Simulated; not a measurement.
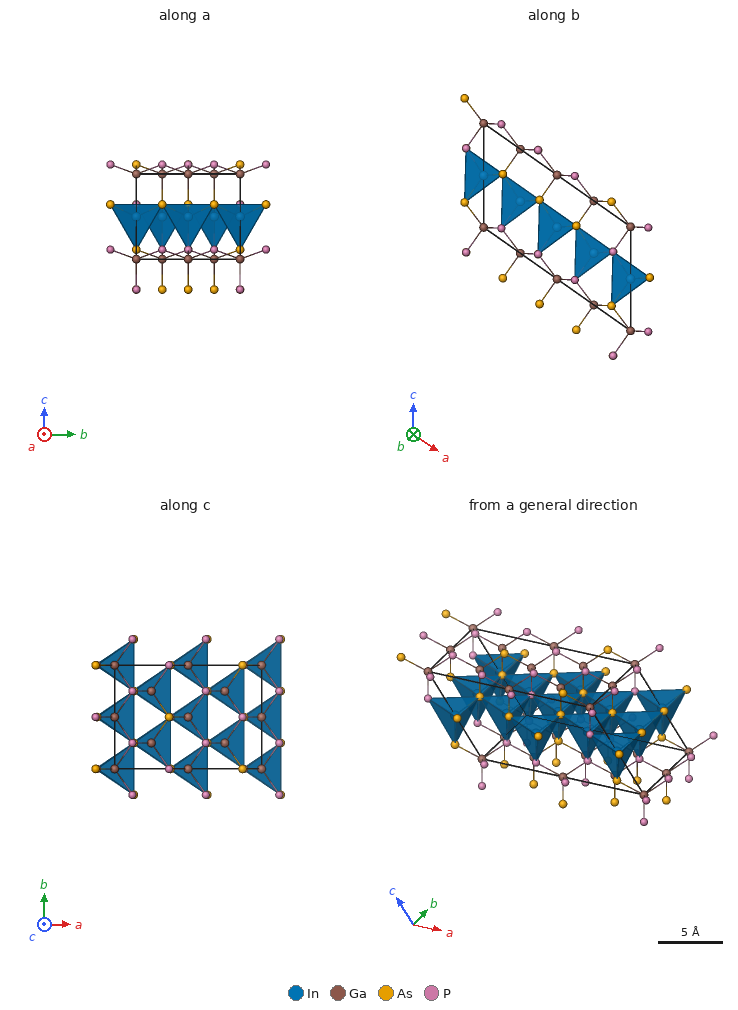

Shown here is a polyhedral view of the crystal, taken along the a axis, along the b axis, along the c axis and from a general direction. Atoms at the boundary of the conventional unit cell (the box) are drawn once for each face, edge or corner they touch. A few atoms beyond the faces are included.

Lattice: a = 14.16 Å, b = 8.18 Å, c = 8.20 Å, α = 90.00°, β = 125.14°, γ = 90.00°.

Connected in the drawing: As–Ga up to 3.02 Å, As–In up to 3.21 Å, Ga–P up to 2.98 Å, In–P up to 3.24 Å (cut-off distances).

The composition is InGaAsP.

Question: What are the crystal system and the lattice centring?

Answer: Base-centred monoclinic.

Question: Describe the bonded network.

Answer: The bonds build a three-dimensional framework.

The initial geometry was a structure listed in the Materials Project, with elements exchanged, so it need not be a known form of the compound. Earlier steps of the study, as a rule a relaxation of our own, may have changed the cell and positions, so they can lie some per cent off the listed ones. It was set up as input for a calculation with the program.

The run behind this (16 atoms in its input, one SCF iteration) was stopped at its time limit after 63 s of wall time on 2 threads of Arm Neoverse V2, with a peak memory of 3.1 GiB. The host was shared, so the time is rough. The program was a development build.
